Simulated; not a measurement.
System: cubic perovskite-type BaTiO3, space group Pm-3m (No. 221), 5 atoms in the cell.

```cif
data_structure
_symmetry_space_group_name_H-M 'Pm-3m'
_symmetry_Int_Tables_number 221
_cell_length_a 4.0060
_cell_length_b 4.0060
_cell_length_c 4.0060
_cell_angle_alpha 90.000
_cell_angle_beta 90.000
_cell_angle_gamma 90.000
_cell_volume 64.29
loop_
_atom_site_label
_atom_site_type_symbol
_atom_site_symmetry_multiplicity
_atom_site_Wyckoff_symbol
_atom_site_fract_x
_atom_site_fract_y
_atom_site_fract_z
_atom_site_occupancy
Ba1 Ba 1 b 0.50000 0.50000 0.50000 1
Ti1 Ti 1 a 0.00000 0.00000 0.00000 1
O1 O 3 d 0.00000 0.00000 0.50000 1
```

Level of theory: r2SCAN, built-in PAW, no spin polarisation, no spin-orbit coupling, 7×7×7 k mesh, 500 eV cutoff, Fermi-Dirac smearing of 0.05 eV.

What will the band structure and density of states look like? The path is Γ–X–M–Γ–R–X|M–R.

The bands leave a gap. The gap along this path is 2.15 eV and indirect, from the valence-band top at R to the conduction-band bottom at Γ; the smallest direct gap is 2.27 eV, at Γ. At M the top valence band lies only 0.05 eV lower. Three bands meet at the valence-band top at R: it is triply degenerate (spin aside). The top valence band spans 1.0 eV and the lowest conduction band 2.4 eV. The direct gaps are 2.27 eV at Γ, 4.53 eV at R and 3.90 eV at M.

The PAW data sets were made with another functional. LDA, GGA and most meta-GGA functionals understate gaps. BaTiO3 is cubic only at high temperature; at room temperature it is distorted.

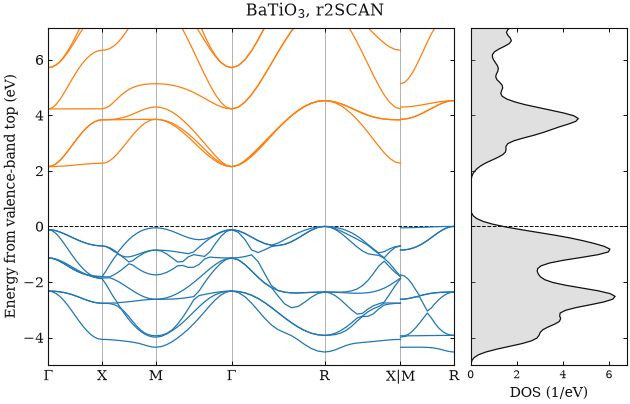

Band structure and density of states. Energies are counted from the top of the valence band. The DOS curve is built from the levels of the k mesh with Gaussians 0.55 eV wide, which also blur the band edges; ripples of that width can come from the mesh.

The r2SCAN band structure behind this (5 atoms in its input) took 11 s on 2 threads of Arm Neoverse V1, with a peak memory of 0.48 GiB. The command was `dft run input.yaml --threads 2 --pin off --max-ram 5632MiB --backend cpu --events-out ev --progress --plain --runs-dir out`. The host was shared with other jobs. The program was a development build.
